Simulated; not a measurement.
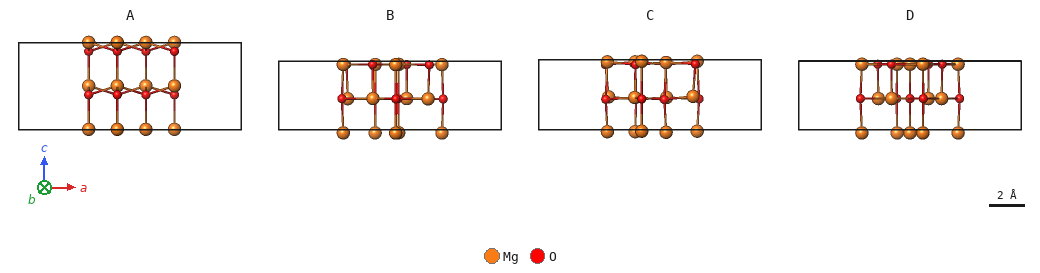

4 geometries from one relaxation of a wire of composition MgO, in shuffled order. Style: ball-and-stick. Shown: the cell of the calculation, with the vacuum cut short, along the b axis.

Case: wire along [0 0 1], 18 atoms a period.

Method: DFT PBEsol, scalar-relativistic, plane waves, PAW. (plane-wave cutoff 420 eV; k-point mesh 1 × 1 × 7; occupations gaussian; smearing width 0.05 eV; collinear spin; cell relaxed at fixed a, b, alpha, beta, gamma; force threshold 0.02 eV/Å; at most 45 steps)

### Put them in the order of the run, from the start to the converged end.

A, C, B, D. They are steps 0, 4, 9, 18, at +9.850 eV per cell of the calculation, +3.920 eV per cell of the calculation, +1.890 eV per cell of the calculation relative to the last. The largest moves relative to the centre of the atoms, 1.61 Å, are those of Mg and O atoms. By element the largest moves are Mg 1.61 Å, O 1.60 Å. Along the periodic axis the drawn cell goes c 5.020 → 3.967 Å (−21.0 %). Near-neighbour distances that change, for instance: Mg–O 3.849 → 2.037 Å, Mg–O 3.849 → 2.098 Å, Mg–O 3.849 → 2.149 Å, Mg–O 3.026 → 1.983 Å. New near contacts form, among them: Mg–O (3.03 → 1.98 Å), Mg–O (3.03 → 1.99 Å), Mg–O (3.85 → 2.04 Å), Mg–O (3.85 → 2.10 Å). Bond angles that change, for instance: Mg–O–Mg 113.4° → 180.0°, O–Mg–O 113.4° → 180.0°, O–Mg–O 113.4° → 179.2°. After 16 accepted moves (18 points after the start) the energy has fallen by 9.850 eV per cell of the calculation. The largest force component goes from 1.1 to 0.0028 eV/Å. At 2 points the geometry stayed and the basis and grid were re-selected for the new cell (energy shift of 37.4 meV per cell of the calculation at most each time). The program noted that the starting moments weren't kept. The run took 3.6 min on 4 threads of AMD EPYC 9R45 96-Core Processor (Zen 5), with other jobs on the host, peak memory 2.4 GiB.
